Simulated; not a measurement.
# Energy of Al along a strain of the cell

System: Al (Fmmm, 1 atom in the cell).
Method: DFT r2SCAN, scalar-relativistic, plane waves, PAW, no spin polarisation.

The 8 runs differ only in the geometry, by a strain of the cell at fixed fractional positions. Against run 4, the strain is εxx = −0.99 η and εyy = η. The structure derives from an entry of the Crystallography Open Database.

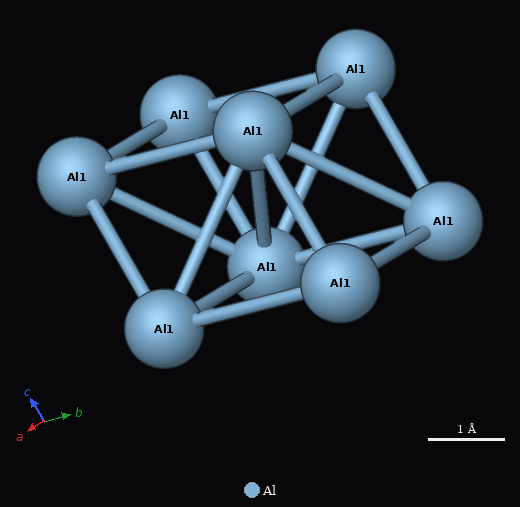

Figure 1. The structure of run 4 (ball-and-stick view of the reduced cell, seen at an oblique angle; atoms are numbered from 1 in the order of the input).

### Input of run 4
```yaml
crystal:
  lattice:
    - [0.0, 2.00880015, 2.02398]
    - [2.03915985, 0.0, 2.02398]
    - [2.03915985, 2.00880015, 0.0]
  atoms:
    - { symbol: Al, position: [0.0, 0.0, 0.0] }
basis:
  ecutwfc: 500
kpoints:
  mp_grid: { grid: [20, 20, 20] }
hamiltonian:
  xc: r2scan
scf:
  occupations: { method: gaussian, width: 0.15 }
output:
  forces: true
  stress: true
  eigenvalues: true
```

Command:
```bash
dft run input.yaml --threads 1 --pin off --max-ram 2560MiB --backend cpu --events-out ev --progress --plain --runs-dir out
```

Run 2 differs from it as follows:
```diff
-    - [0.0, 2.00880015, 2.02398]
-    - [2.03915985, 0.0, 2.02398]
-    - [2.03915985, 2.00880015, 0.0]
+    - [0.0, 1.9936203, 2.02398]
+    - [2.0543397, 0.0, 2.02398]
+    - [2.0543397, 1.9936203, 0.0]
```

### Results, with one run withheld

| run | strain parameter η (%) | free energy per atom, from the lowest run given (meV) | pressure (GPa) |
| --- | --- | --- | --- |
| 1 | −1.0076 | 1.18 | −3.38 |
| 2 | −0.7557 | ? | ? |
| 3 | −0.5038 | 0.49 | −3.43 |
| 4 | 0.0000 | 0.12 | −3.47 |
| 5 | 0.2519 | 0.03 | −3.49 |
| 6 | 0.5038 | 0.00 | −3.50 |
| 7 | 1.7632 | 0.26 | −3.45 |
| 8 | 2.7708 | 1.68 | −3.36 |

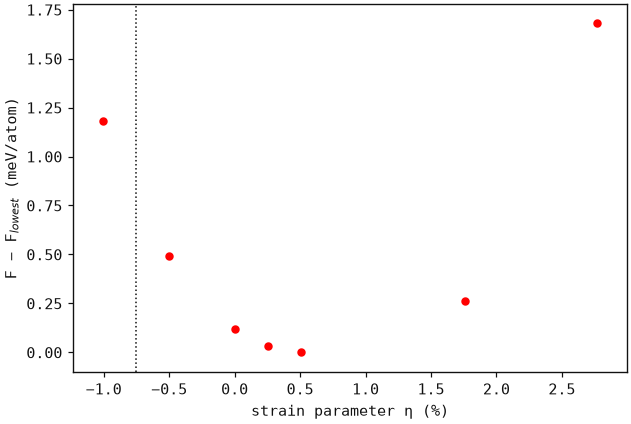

Figure 2. Free energy per atom of the runs given; the dotted line marks run 2.

Estimate the energy of run 2 from the others.

A cubic polynomial in the coordinate, fitted to the 7 runs given, misses them by at most 0.07 meV per atom. With x = η − 0.5398, it reads F = −0.080886 − 0.21158 x + 0.40418 x² + 0.018916 x³ (meV per atom). At run 2 it gives 0.83 meV per atom, and the run itself gives 0.79. The fit has its minimum at η = 0.7969 %.

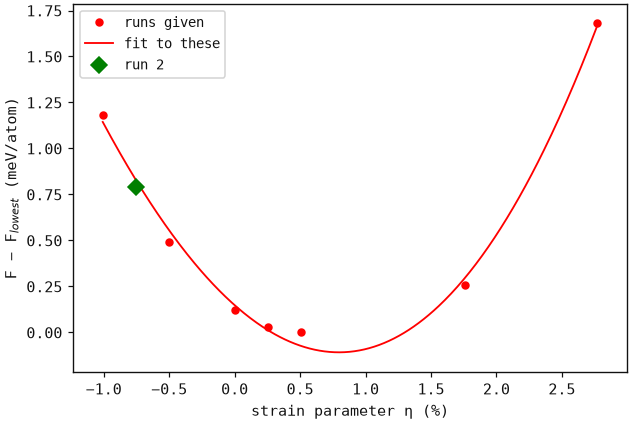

Figure 3. The fit and the withheld run.

### Output, shortened to warnings, some set-up lines, iterations and results (run 2)
```
Basis set: ecut = 500 eV, 411 PW (Γ), exchange–correlation on 96×96×96 points (64 copies of the dense FFT grid, shifted against one another)
Symmetry: 8 space group operations
k-points: 1166 of 8000
Initial density: superposition of atomic densities (neutral atoms: chi_scale 0, normalization atom), corrected by the library's trained network
[...]
SCF iter   1: F=—  HF=-540.396608 eV  |F-HF|=—  |Δ(HF+E_count)|=         —  Δρ=3.50e-3  dr2=2.34e-3  dr2_τ=4.18e-3  ethr=1.77e-3  ⟨swp⟩=4.7  Hψ=60090  notcnv=0
SCF iter   2: F=—  HF=-540.404444 eV  |F-HF|=—  |Δ(HF+E_count)|=   7.84e-3  Δρ=2.35e-3  dr2=1.04e-3  dr2_τ=2.61e-6  ethr=7.78e-5  ⟨swp⟩=2.1  Hψ=18949  notcnv=0  defer=227
SCF iter   3: F=—  HF=-540.404385 eV  |F-HF|=—  |Δ(HF+E_count)|=   5.94e-5  Δρ=1.03e-3  dr2=1.88e-4  dr2_τ=5.54e-7  ethr=3.45e-5  ⟨swp⟩=1.0  Hψ=6500  notcnv=0  defer=227
SCF iter   4: F=—  HF=-540.404376 eV  |F-HF|=—  |Δ(HF+E_count)|=   8.85e-6  Δρ=3.26e-4  dr2=1.81e-5  dr2_τ=2.40e-8  ethr=6.26e-6  ⟨swp⟩=1.0  Hψ=6500  notcnv=0  defer=227
SCF iter   5: F=—  HF=-540.404376 eV  |F-HF|=—  |Δ(HF+E_count)|=   1.29e-7  Δρ=6.01e-5  dr2=6.01e-7  dr2_τ=6.83e-10  ethr=6.03e-7  ⟨swp⟩=1.0  Hψ=6500  notcnv=0  defer=227
SCF iter   6: F=-540.404376 eV  HF=-540.404376 eV  |F-HF|=1.15e-9  |Δ(HF+E_count)|=   4.86e-8  Δρ=7.41e-6  dr2=9.25e-9  dr2_τ=1.27e-11  ethr=3.33e-9  ⟨swp⟩=5.5  Hψ=35208  …
SCF 1 converged in 6 iterations: F = -540.404376 eV  dr2 = 9.25e-9
SCF converged after 6 iterations
Free energy (F): -540.404376 eV
Harris-Foulkes:  -540.404376 eV  (|F-HF|=1.15e-9)
Internal energy: -540.400242 eV  (E = F + TS)
E sigma→0 (E₀):  -540.402309 eV
Entropy (-TS):   -0.004134 eV (-4.134 meV/atom)
Fermi energy:    7.960634 eV
--- Per-component energies (eV) ---
  E_band       = 9.675797
  E_kinetic    = 22.889308
  E_local      = 10.209212  (includes V_loc(G=0)·N_el)
  E_nonlocal   = 9.517447
  E_hartree    = 0.112522
  E_xc         = -36.626981
  E_vxc        = -31.040321  (∫ρ·V_xc dr)
  E_paw        = -473.043946  (= ΣΔE_a)
  E_vpaw       = -3.345623  (= ΣTr[D̂ρ^β])
  E_aug_tail   = -0.000001  (compensation charges beyond the density's cutoff)
  E_vtau       = 1.220736  (kinetic-family band-sum trace: ∫τ·v_τ [+ j·A + Jᵃ·Aᵃ] dr)
  E_ewald      = -73.397696
  E_core_change = -0.060108  (= ΣΔE_core)
  E_smearing   = -0.004134  (= −TS)
  E_closure    = -0.000000  (closes the sum)
  Σ components = -540.404376   (vs F -540.404376, Δ=0.00e0)
--- Forces (eV/Å), atoms counted from 1 ---
  atom   1  Al     0.00000000     0.00000000     0.00000000
  max |Σ_I F_I| component: 1.25e-33 eV/Å
--- Stress (GPa, compression-positive) ---
       -4.197192      -0.000000       0.000000
       -0.000000      -2.759882       0.000000
        0.000000       0.000000      -3.269384
  P = ⅓ Tr σ = -3.4088 GPa (-34.088 kbar)
```

Cost: 8 timed runs behind this (r2SCAN single point) took 18 to 22 s of wall time each (median 20 s), on one thread of AMD EPYC 7R43 (Zen 3). The hosts were shared, so the times are rough. The program was a development build.
